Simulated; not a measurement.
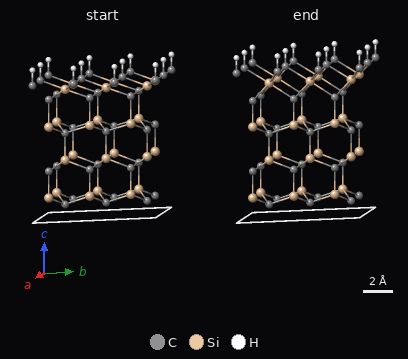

The structure of a slab of composition Si4HC5 (cut from the P6_3mc phase) before (left) and after (right) a constrained relaxation, at one scale.

The picture is a ball-and-stick view of the 2 × 3 repeat of the cell, outlined in the plane, without the vacuum, seen slightly off an axis.

Case: CH put at a hollow Si-C site. The slab is the (0 0 1) face of SiC with CH on it. 4 atoms are held fixed.

Computed with DFT r2SCAN, scalar-relativistic, plane waves, PAW. Set-up: plane-wave cutoff 500 eV; k-point mesh 9 × 9 × 1; occupations gaussian; smearing width 0.05 eV; collinear spin; dipole correction; atoms relaxed in a fixed cell; force threshold 0.03 eV/Å; at most 70 steps.

Describe what moved and what it gained.

The energy falls by 3.216 eV per cell of the calculation in 8 geometry steps. The largest force component left free by the constraints goes from 5.4 to 0.014 eV/Å. The largest moves, 0.88 Å, are those of C and H atoms. By element the largest moves are C 0.88 Å, H 0.88 Å, Si 0.45 Å. The cell stays as it was. Some distances before and after: C–C 2.123 → 2.770 Å, Si–Si 3.087 → 3.449 Å, C–Si 1.863 → 2.085 Å, C–Si 1.874 → 2.054 Å. Bond angles that change, for instance: Si–C–Si 111.3° → 95.0°, C–Si–C 111.3° → 95.0°, C–Si–C 69.2° → 84.0°. The run took 5.3 min on 2 threads of Intel(R) Xeon(R) Platinum 8488C (Sapphire Rapids), on a shared host, peak memory 1.1 GiB.

Limits of the set-up: the periodic images lie only 3.1 Å apart, so the values are limited by the cell's size.
